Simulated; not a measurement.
System: GaAs, space group P6_3mc (No. 186).

The given structure:
```yaml
crystal:
  lattice:
    - [3.98814, 0.00000, 0.00000]
    - [-1.99407, 3.45383, 0.00000]
    - [0.00000, 0.00000, 6.57512]
  atoms:
    - { symbol: Ga, position: [0.33333, 0.66667, 0.00002] }
    - { symbol: Ga, position: [0.66667, 0.33333, 0.50002] }
    - { symbol: As, position: [0.33333, 0.66667, 0.37398] }
    - { symbol: As, position: [0.66667, 0.33333, 0.87398] }
```

How it was computed, with an electronic-structure code: infrared-active and silent optical phonons at the zone centre of an insulator with atoms at rest in the given cell, intensity summed over the level, zero macroscopic field, imaginary frequencies are negative; PAW. Level: PBEsol, no spin polarisation.

wave cutoff 420 eV; k mesh 12×12×6; occupations fixed; pressure 0 GPa.

Describe the result: the infrared spectrum of the zone-centre phonons.

The strongest infrared line is at 263.3 cm⁻¹, followed by 261.1 (63 % of it).

```
frequency (cm⁻¹)  degeneracy  infrared ((D/Å)²/amu)
            54.4           2                      0
           202.1           1                      0
           232.2           1                      0
           252.1           2                      0
           261.1           1                   6.25
           263.3           2                   9.99
```

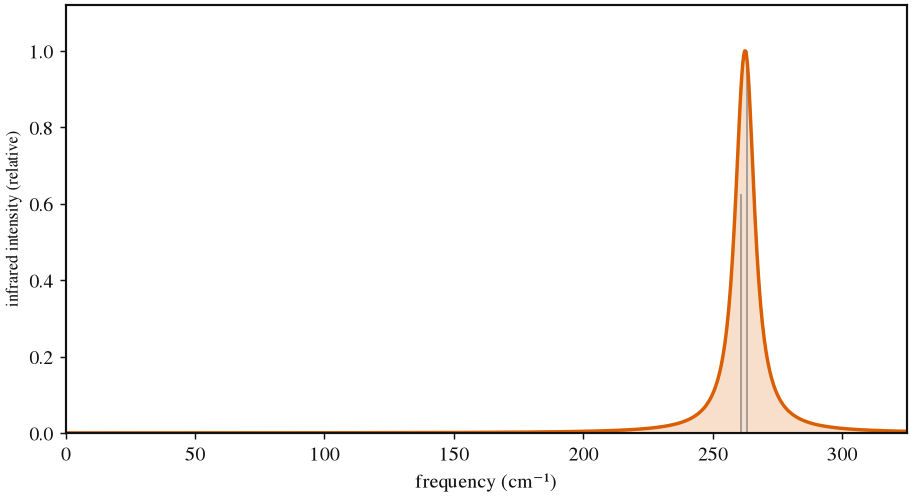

Lines are broadened by Lorentzians of 8 cm⁻¹ full width; the spectrum is scaled to its strongest line. These are zero-field (TO) frequencies; inactive modes don't show.

Note: a crossing between the sampled k points may be missed; response not fully shown to be converged on the k mesh.

Timing: the PBEsol phonon run behind this took 7.3 min of wall time on one thread of AMD EPYC 9R45 (Zen 5), with a peak memory of 2.7 GiB. The command was `dft run input.yaml --threads 1 --pin off --max-ram 3072MiB --backend cpu --events-out ev --progress --plain --runs-dir out`. The host was shared with other jobs. The program was a development build.
